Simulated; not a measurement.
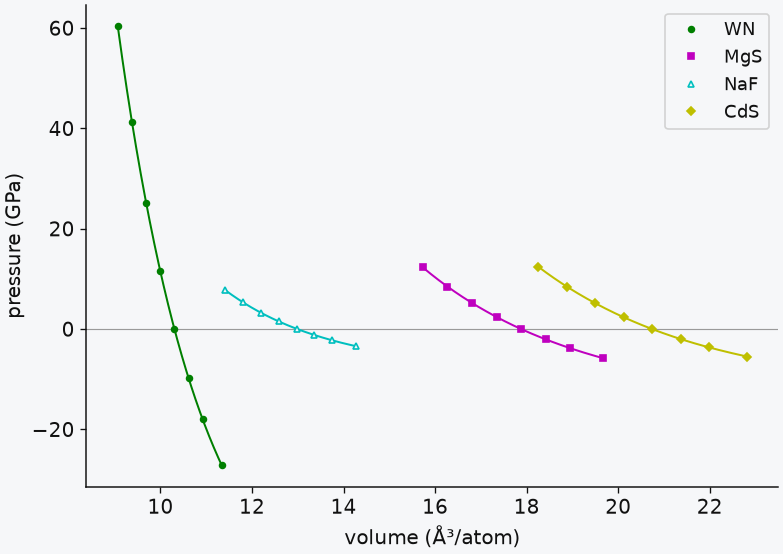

The picture above shows the pressure against volume, with one curve for each compound, for CdS, MgS, NaF and WN (all in space group Fm-3m (No. 225)).

Computed with an electronic-structure code: third-order Birch-Murnaghan fit to density functional energies at scaled volumes of the given relaxed cell, shape and atoms relaxed at each volume (as far as symmetry leaves them free); energies count from the fitted minimum; plane waves with PAW datasets, Γ-centred k mesh. Level: PBE, no spin polarisation.

- wave cutoff: 420 eV
- occupations: Gaussian

Settings that differ: WN: k mesh 16×16×16, smearing width 0.1 eV; MgS: k mesh 8×8×8, smearing width 0.02 eV; NaF: k mesh 8×8×8, smearing width 0.02 eV; CdS: k mesh 12×12×12, smearing width 0.01 eV.

The numbers behind the figure:

WN:
| volume (Å³/atom) | pressure (GPa) |
| --- | --- |
| 9.068 | 60.32 |
| 9.377 | 41.28 |
| 9.687 | 25.18 |
| 9.996 | 11.55 |
| 10.305 | 0.00 |
| 10.614 | −9.77 |
| 10.923 | −18.03 |
| 11.335 | −27.09 |

MgS:
| volume (Å³/atom) | pressure (GPa) |
| --- | --- |
| 15.734 | 12.27 |
| 16.270 | 8.46 |
| 16.806 | 5.20 |
| 17.343 | 2.40 |
| 17.879 | 0.00 |
| 18.415 | −2.05 |
| 18.952 | −3.82 |
| 19.667 | −5.80 |

NaF:
| volume (Å³/atom) | pressure (GPa) |
| --- | --- |
| 11.417 | 7.74 |
| 11.806 | 5.31 |
| 12.195 | 3.25 |
| 12.584 | 1.52 |
| 12.974 | 0.05 |
| 13.363 | −1.19 |
| 13.752 | −2.25 |
| 14.271 | −3.41 |

CdS:
| volume (Å³/atom) | pressure (GPa) |
| --- | --- |
| 18.251 | 12.44 |
| 18.874 | 8.48 |
| 19.496 | 5.16 |
| 20.118 | 2.36 |
| 20.740 | 0.00 |
| 21.362 | −1.99 |
| 21.985 | −3.66 |
| 22.814 | −5.48 |

Note: a crossing between the sampled k points may be missed (CdS); far from the equilibrium volume (WN); no spin polarisation, a magnetic state may lie lower (WN).

Wall-clock times with 2 atoms in the input, where recorded: PBE single point (28 runs), 0.72 to 3.7 s each; PBE cell relaxation (4 runs), 4.1 to 13 s each. They ran on one thread of Arm Neoverse V1 or Arm Neoverse V2. Launch command: `dft run input.yaml --threads 1 --pin off --max-ram 2560MiB --backend cpu --events-out ev --progress --plain --runs-dir out`. This isn't a like-for-like benchmark. The hosts were shared, so the times are rough. The program was a development build.
